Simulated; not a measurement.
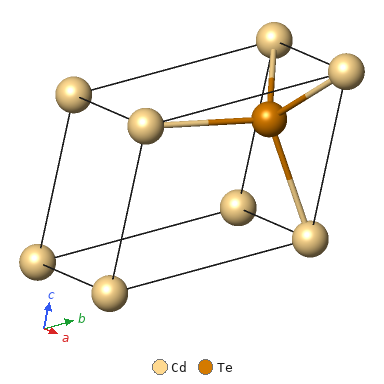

System: CdTe, space group F-43m (No. 216). The picture shows the cell.

Starting cell:
```
CELL_PARAMETERS angstrom
0.00000 3.20500 3.20500
3.20500 0.00000 3.20500
3.20500 3.20500 0.00000
ATOMIC_POSITIONS crystal
Cd 0.00000 0.00000 0.00000
Te 0.75000 0.75000 0.75000
```

How it was computed, with an electronic-structure code: all atoms of one element of a crystal moved along a line, all else fixed, by plane-wave density functional theory with PAW datasets, free energies less that of the undisturbed cell, pressure positive in compression; scalar-relativistic. Level: PBE, no spin polarisation.

wave cutoff 420 eV; k mesh 8×8×8; occupations Gaussian; smearing width 0.05 eV; k shift (0, 0, 0) (mesh steps); start as given; moved element Te; direction (0.5774, 0.5774, 0.5774) (Cartesian unit vector).

What does the calculation give for the energy change, force along the direction (sum over moved atoms) and pressure against displacement? The displacement takes the values −0.1000, −0.0750, −0.0500, −0.0250, 0.0000, 0.0250, 0.0500, 0.0750, 0.0875, 0.1000 Å.

The energy rises on both sides of the starting structure, which is therefore the lowest of these points. The energy change is 0.0230 eV/cell at displacement −0.1000 Å and 0.0297 eV/cell at 0.1000 Å; the lowest computed point is at displacement 0.0000 Å (0.0000 eV/cell), and no other minimum shows. The force along the direction (sum over moved atoms) falls from 0.43 eV/Å at displacement −0.1000 Å to −0.63 eV/Å at 0.1000 Å, and changes sign near 0.000 Å. The pressure goes from 4.391 GPa at displacement −0.1000 Å to 4.434 GPa at 0.1000 Å, not monotonically, with a low of 4.239 GPa at 0.0000 Å.

```json
{"displacement (Å)": "-0.1000", "energy change (eV/cell)": "0.0230", "force along the direction (sum over moved atoms) (eV/Å)": "0.43", "pressure (GPa)": "4.391"}
{"displacement (Å)": "-0.0750", "energy change (eV/cell)": "0.0133", "force along the direction (sum over moved atoms) (eV/Å)": "0.34", "pressure (GPa)": "4.327"}
{"displacement (Å)": "-0.0500", "energy change (eV/cell)": "0.0061", "force along the direction (sum over moved atoms) (eV/Å)": "0.24", "pressure (GPa)": "4.279"}
{"displacement (Å)": "-0.0250", "energy change (eV/cell)": "0.0016", "force along the direction (sum over moved atoms) (eV/Å)": "0.12", "pressure (GPa)": "4.249"}
{"displacement (Å)": "0.0000", "energy change (eV/cell)": "0.0000", "force along the direction (sum over moved atoms) (eV/Å)": "0.00", "pressure (GPa)": "4.239"}
{"displacement (Å)": "0.0250", "energy change (eV/cell)": "0.0017", "force along the direction (sum over moved atoms) (eV/Å)": "-0.14", "pressure (GPa)": "4.250"}
{"displacement (Å)": "0.0500", "energy change (eV/cell)": "0.0070", "force along the direction (sum over moved atoms) (eV/Å)": "-0.29", "pressure (GPa)": "4.285"}
{"displacement (Å)": "0.0750", "energy change (eV/cell)": "0.0162", "force along the direction (sum over moved atoms) (eV/Å)": "-0.45", "pressure (GPa)": "4.345"}
{"displacement (Å)": "0.0875", "energy change (eV/cell)": "0.0224", "force along the direction (sum over moved atoms) (eV/Å)": "-0.54", "pressure (GPa)": "4.386"}
{"displacement (Å)": "0.1000", "energy change (eV/cell)": "0.0297", "force along the direction (sum over moved atoms) (eV/Å)": "-0.63", "pressure (GPa)": "4.434"}
```

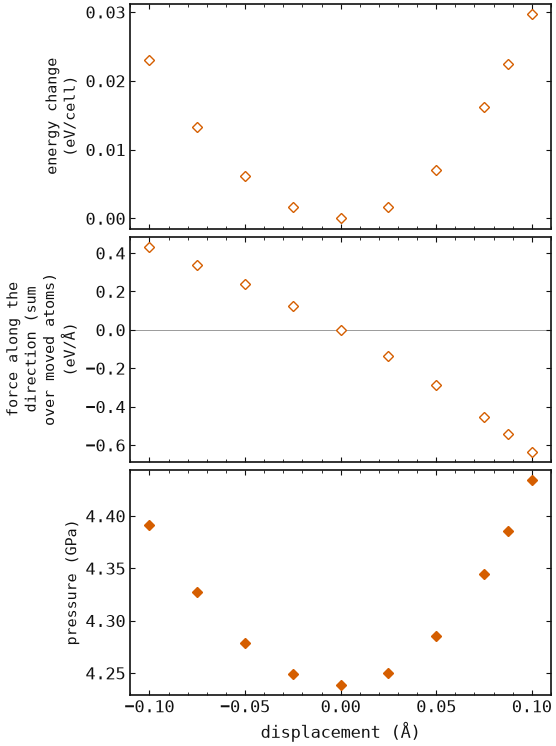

Limits of the calculation: reference crystal is not relaxed.

Cost: 10 of the runs behind this (PBE single point; inputs of 2 atoms) needed 1.6 to 3.8 s of wall time each (median 2.9 s), on 1 to 2 threads of AMD EPYC 9R45 (Zen 5) or Arm Neoverse V2. Launch command of the longest: `dft run input.yaml --threads 1 --pin off --max-ram 2560MiB --backend cpu --events-out ev --progress --plain --runs-dir out`. The hosts were shared, so the times are rough. The program was a development build.
